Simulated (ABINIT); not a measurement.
## Geometry relaxation, with input and output: Rh (part 1 of 2)

- system: Rh (1 atom in the cell)
- method: Kohn-Sham DFT of a periodic cell, PBE, JTH PAW PBE v2.0, no spin polarisation (ABINIT 10.8.3)

The structure derives from an entry of the Crystallography Open Database.

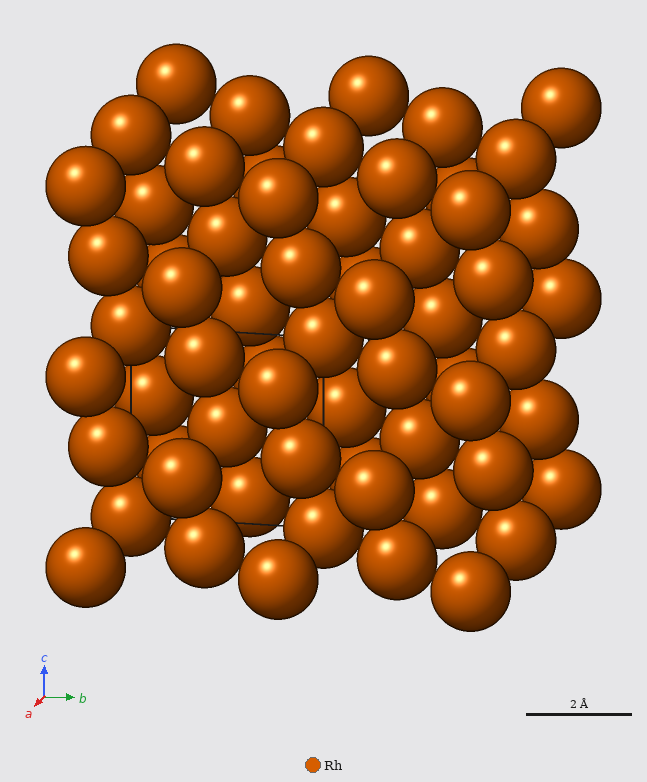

Figure 1. The structure as given in the input (spheres-only view of the cell 4 times as large as that of the calculation, set on its symmetry axes, repeated 2 × 2 × 2, seen slightly off an axis). An atom can appear more than once, as a periodic image.

**Summary**

| quantity | value |
| --- | --- |
| outcome | converged |
| space group (tolerance 0.01 Å) | Fm-3m (225) |
| electrons treated | 17 |
| free energy | −3031.7855 eV |
| Fermi energy | 18.090 eV |
| gap on the k-point mesh | none (metallic) |
| pressure | 30.00 GPa |
| final volume | 12.81 Å³ |
| largest force (length of the vector) at the end | under 0.001 eV/Å |
| final cell | a = 2.627 Å, b = 2.627 Å, c = 2.627 Å, α = 60.00°, β = 60.00°, γ = 60.00° |
| hardware | 1 thread of Arm Neoverse V1, 24 GiB of memory available, shared host |

The cell is under a pressure of 30 GPa at this level, so it is not at its volume of zero pressure.

**Input**
```
# Pseudopotentials
pp_dirpath "./"
pseudos "Rh.GGA_PBE-JTH.xml"

# Structure
acell 2.6839652093 2.6839652093 2.6839652093 Angstrom
rprim
     0.0000000000     0.7071067812     0.7071067812
     0.7071067812     0.0000000000     0.7071067812
     0.7071067812     0.7071067812     0.0000000000
ntypat 1
znucl 45
natom 1
typat 1
xred
     0.0000000000     0.0000000000     0.0000000000
chkprim 0
chksymtnons 0
tolsym 1.0e-6

# Plane-wave basis
ecut 16.0
pawecutdg 32.0
pawxcdev 0

# k points
kptopt 1
ngkpt 12 12 12
nshiftk 1
shiftk 0.0 0.0 0.0

# Exchange and correlation
ixc 11

# Bands and occupations
nband 13
occopt 3
tsmear 0.05 eV

# SCF cycle
nstep 100
tolvrs 1.0e-9

# Output
iomode 3
prtwf 0
prtden 0
prteig 0
prtebands 0
enunit 2

# Relaxation
ionmov 2
ntime 60
tolmxf 0.0001
optcell 2
dilatmx 1.08
ecutsm 0.5
strtarget 3*-1.019679e-03 3*0.0
```

Command:
```bash
abinit run.abi > log 2>&1
```

**The program's output**
```
.Version 10.8.3 of ABINIT
 Symmetries : space group Fm -3 m (#225); Bravais cF (face-center cubic)
================================================================================
 Values of the parameters that define the memory need of the present run
     intxc =       0    ionmov =       2      iscf =      17    lmnmax =      18
     lnmax =       6     mgfft =      20  mpssoang =       3    mqgrid =    3001
     natom =       1  nloc_mem =       2    nspden =       1   nspinor =       1
    nsppol =       1      nsym =      48    n1xccc =       1    ntypat =       1
    occopt =       3   xclevel =       2
       mpw =         366          nfft =        8000          nkpt =          72
 PAW method is used; the additional fine FFT grid is defined by:
   mgfftf=        30    nfftf =     27000
================================================================================
================================================================================

--------------------------------------------------------------------------------
------------- Echo of variables that govern the present computation ------------
--------------------------------------------------------------------------------
 -outvars: echo values of preprocessed input variables --------
            acell      5.0719591770E+00  5.0719591770E+00  5.0719591770E+00 Bohr
              amu      1.02905500E+02
          chkprim           0
      chksymtnons           0
          dilatmx      1.08000000E+00
             ecut      1.60000000E+01 Hartree
           ecutsm      5.00000000E-01 Hartree
           enunit           2
           ionmov           2
                       outvar_i_n : Printing only first  50 k-points.
              ixc          11
                       outvar_i_n : Printing only first  50 k-points.
         kptrlatt       12    0    0      0   12    0      0    0   12
          kptrlen      6.08635101E+01
            natom           1
            nband          13
            ngfft          20      20      20
          ngfftdg          30      30      30
             nkpt          72
            nstep         100
             nsym          48
            ntime          60
           ntypat           1
                       prtocc : prtvol=0, do not print more k-points.
           occopt           3
          optcell           2
        pawecutdg      3.20000000E+01 Hartree
         pawxcdev           0
           prtden           0
        prtebands           0
           prteig           0
            prtwf           0
            rprim      0.0000000000E+00  7.0710678120E-01  7.0710678120E-01
                       7.0710678120E-01  0.0000000000E+00  7.0710678120E-01
                       7.0710678120E-01  7.0710678120E-01  0.0000000000E+00
          spgroup         225
        strtarget     -1.01967900E-03 -1.01967900E-03 -1.01967900E-03
                       0.00000000E+00  0.00000000E+00  0.00000000E+00
           tolmxf      1.00000000E-04
           tolsym      1.00000000E-06
           tolvrs      1.00000000E-09
           tsmear      1.83746611E-03 Hartree
            typat      1
           useylm           1
                       outvars : Printing only first  50 k-points.
            znucl       45.00000

================================================================================

 chkinp: Checking input parameters for consistency.

================================================================================
== DATASET  1 ==================================================================

--- !DatasetInfo
iteration_state: {dtset: 1, }
dimensions: {natom: 1, nkpt: 72, mband: 13, nsppol: 1, nspinor: 1, nspden: 1, mpw: 366, }
cutoff_energies: {ecut:  16.0, pawecutdg:  32.0, }
electrons: {nelect:   1.70000000E+01, charge:   0.00000000E+00, occopt:   3.00000000E+00, tsmear:   1.83746611E-03, }
meta: {optdriver: 0, ionmov: 2, optcell: 2, iscf: 17, paral_kgb: 0, }
...

 Exchange-correlation functional for the present dataset will be:
  GGA: Perdew-Burke-Ernzerhof functional - ixc=11
  J.P.Perdew, K.Burke, M.Ernzerhof, PRL 77, 3865 (1996)

 Real(R)+Recip(G) space primitive vectors, cartesian coordinates (Bohr,Bohr^-1):
 R(1)=  0.0000000  3.5864167  3.5864167  G(1)= -0.1394149  0.1394149  0.1394149
 R(2)=  3.5864167  0.0000000  3.5864167  G(2)=  0.1394149 -0.1394149  0.1394149
 R(3)=  3.5864167  3.5864167  0.0000000  G(3)=  0.1394149  0.1394149 -0.1394149
 Unit cell volume ucvol=  9.2259745E+01 bohr^3
 Angles (23,13,12)=  6.00000000E+01  6.00000000E+01  6.00000000E+01 degrees

 Coarse grid specifications (used for wave-functions):

 getcut: wavevector=  0.0000  0.0000  0.0000  ngfft=  20  20  20
         ecut(hartree)=     18.662   => boxcut(ratio)=   2.02771

 Fine grid specifications (used for densities):

 getcut: wavevector=  0.0000  0.0000  0.0000  ngfft=  30  30  30
         ecut(hartree)=     37.325   => boxcut(ratio)=   2.15310

--- Pseudopotential description ------------------------------------------------
- pspini: atom type   1  psp file is ./Rh.GGA_PBE-JTH.xml
 Pseudopotential format is: paw10
 basis_size (lnmax)=  6 (lmn_size= 18), orbitals=   0   0   1   1   2   2
 Spheres core radius: rc_sph= 2.21251062
 Shapefunction is SIN type: shapef(r)=[sin(pi*r/rshp)/(pi*r/rshp)]**2
 Radius for shape functions =  2.00372819
 Compensation charge density is not taken into account in XC energy/potential

   3.74318991E+02                                ecore*ucvol(ha*bohr**3)
--------------------------------------------------------------------------------

================================================================================

=== [ionmov= 2] Broyden-Fletcher-Goldfarb-Shanno method (forces)
================================================================================

--- Iteration: ( 1/60) Internal Cycle: (1/1)
--------------------------------------------------------------------------------

---SELF-CONSISTENT-FIELD CONVERGENCE--------------------------------------------

--- !BeginCycle
iteration_state: {dtset: 1, itime: 1, icycle: 1, }
solver: {iscf: 17, nstep: 100, nline: 4, wfoptalg: 10, }
tolerances: {tolvrs: 1.00E-09, }
...

     iter   Etot(hartree)      deltaE(h)  residm     nres2
 ETOT  1  -109.91411919643    -1.099E+02 5.222E+01 2.615E+00
 ETOT  2  -111.43636223161    -1.522E+00 1.060E-01 5.415E+00
 ETOT  3  -111.42463471860     1.173E-02 2.944E-02 1.670E+00
 ETOT  4  -111.41949899889     5.136E-03 2.763E-02 3.173E-02
 ETOT  5  -111.41963437672    -1.354E-04 4.208E-03 1.283E-03
 ETOT  6  -111.41963591517    -1.538E-06 2.371E-03 9.226E-04
 ETOT  7  -111.41963317991     2.735E-06 1.363E-03 1.076E-04
 ETOT  8  -111.41963287425     3.057E-07 1.046E-03 4.535E-06
 ETOT  9  -111.41963288110    -6.853E-09 6.700E-04 1.004E-07
 ETOT 10  -111.41963288149    -3.826E-10 4.060E-04 3.166E-08
 ETOT 11  -111.41963288146     2.670E-11 5.428E-04 4.236E-09
 ETOT 12  -111.41963288146     4.349E-12 2.630E-04 1.629E-10

 At SCF step   12       nres2   =  1.63E-10 < tolvrs=  1.00E-09 =>converged.

 Cartesian components of stress tensor (hartree/bohr^3)
  sigma(1 1)= -2.58410338E-04  sigma(3 2)=  0.00000000E+00
  sigma(2 2)= -2.58410338E-04  sigma(3 1)=  0.00000000E+00
  sigma(3 3)= -2.58410338E-04  sigma(2 1)=  0.00000000E+00

--- !ResultsGS
iteration_state: {dtset: 1, itime: 1, icycle: 1, }
comment   : Summary of ground state results
lattice_vectors:
- [  0.0000000,   3.5864167,   3.5864167, ]
- [  3.5864167,   0.0000000,   3.5864167, ]
- [  3.5864167,   3.5864167,   0.0000000, ]
lattice_lengths: [   5.07196,    5.07196,    5.07196, ]
lattice_angles: [ 60.000,  60.000,  60.000, ] # degrees, (23, 13, 12)
lattice_volume:   9.2259745E+01
convergence: {deltae:  4.349E-12, res2:  1.629E-10, residm:  2.630E-04, diffor: null, }
etotal    :  -1.11419633E+02
entropy   :   0.00000000E+00
fermie    :   6.07783661E-01
cartesian_stress_tensor: # hartree/bohr^3
- [ -2.58410338E-04,   0.00000000E+00,   0.00000000E+00, ]
- [  0.00000000E+00,  -2.58410338E-04,   0.00000000E+00, ]
- [  0.00000000E+00,   0.00000000E+00,  -2.58410338E-04, ]
pressure_GPa:   7.6027E+00
xred      :
- [  0.0000E+00,   0.0000E+00,   0.0000E+00, Rh]
cartesian_forces: # hartree/bohr
- [ -0.00000000E+00,  -0.00000000E+00,  -0.00000000E+00, ]
force_length_stats: {min:   0.00000000E+00, max:   0.00000000E+00, mean:   0.00000000E+00, }
...

 Integrated electronic density in atomic spheres:
 ------------------------------------------------
 Atom  Sphere_radius  Integrated_density
    1        2.21251         14.89259560

---OUTPUT-----------------------------------------------------------------------

 Cartesian coordinates (xcart) [bohr]
  0.00000000000000E+00  0.00000000000000E+00  0.00000000000000E+00
 Reduced coordinates (xred)
  0.00000000000000E+00  0.00000000000000E+00  0.00000000000000E+00
 Cartesian forces (fcart) [Ha/bohr]; max,rms= 0.00000E+00 0.00000E+00 (free atoms)
 -0.00000000000000E+00 -0.00000000000000E+00 -0.00000000000000E+00
 Gradient of E wrt nuclear positions in reduced coordinates (gred)
  0.00000000000000E+00  0.00000000000000E+00  0.00000000000000E+00
 Scale of Primitive Cell (acell) [bohr]
  5.07195917704176E+00  5.07195917704176E+00  5.07195917704176E+00
 Real space primitive translations (rprimd) [bohr]
  0.00000000000000E+00  3.58641672805580E+00  3.58641672805580E+00
  3.58641672805580E+00  0.00000000000000E+00  3.58641672805580E+00
  3.58641672805580E+00  3.58641672805580E+00  0.00000000000000E+00
 Unitary Cell Volume (ucvol) [Bohr^3]=  9.22597450752252E+01
 Angles (23,13,12)= [degrees]
  6.00000000000000E+01  6.00000000000000E+01  6.00000000000000E+01
 Lengths [Bohr]
  5.07195917713825E+00  5.07195917713825E+00  5.07195917713825E+00
 Stress tensor in cartesian coordinates (strten) [Ha/bohr^3]
 -2.58410337580277E-04  0.00000000000000E+00  0.00000000000000E+00
  0.00000000000000E+00 -2.58410337580312E-04  0.00000000000000E+00
  0.00000000000000E+00  0.00000000000000E+00 -2.58410337580298E-04
 Total energy (etotal) [Ha]= -1.11419632881456E+02

--- Iteration: ( 2/60) Internal Cycle: (1/1)
--------------------------------------------------------------------------------

---SELF-CONSISTENT-FIELD CONVERGENCE--------------------------------------------

--- !BeginCycle
iteration_state: {dtset: 1, itime: 2, icycle: 1, }
solver: {iscf: 17, nstep: 100, nline: 4, wfoptalg: 10, }
tolerances: {tolvrs: 1.00E-09, }
...

     iter   Etot(hartree)      deltaE(h)  residm     nres2
 ETOT  1  -111.45398627949    -1.115E+02 8.718E+01 2.357E+01
 ETOT  2  -111.42980039457     2.419E-02 4.942E-01 5.949E+00
 ETOT  3  -111.41523359888     1.457E-02 4.385E-02 4.587E-02
 ETOT  4  -111.41566341208    -4.298E-04 1.632E-03 6.971E-03
 ETOT  5  -111.41566567967    -2.268E-06 9.182E-04 3.544E-04
 ETOT  6  -111.41566588161    -2.019E-07 4.346E-04 7.505E-05
 ETOT  7  -111.41566584182     3.979E-08 1.179E-04 1.008E-05
 ETOT  8  -111.41566584565    -3.827E-09 1.653E-04 6.661E-07
 ETOT  9  -111.41566584483     8.124E-10 3.556E-05 6.036E-08
 ETOT 10  -111.41566584473     1.020E-10 4.746E-05 9.099E-09
 ETOT 11  -111.41566584470     2.831E-11 1.265E-05 1.303E-10

 At SCF step   11       nres2   =  1.30E-10 < tolvrs=  1.00E-09 =>converged.

 Cartesian components of stress tensor (hartree/bohr^3)
  sigma(1 1)= -1.07938389E-03  sigma(3 2)=  0.00000000E+00
  sigma(2 2)= -1.07938389E-03  sigma(3 1)=  0.00000000E+00
  sigma(3 3)= -1.07938389E-03  sigma(2 1)=  0.00000000E+00
```
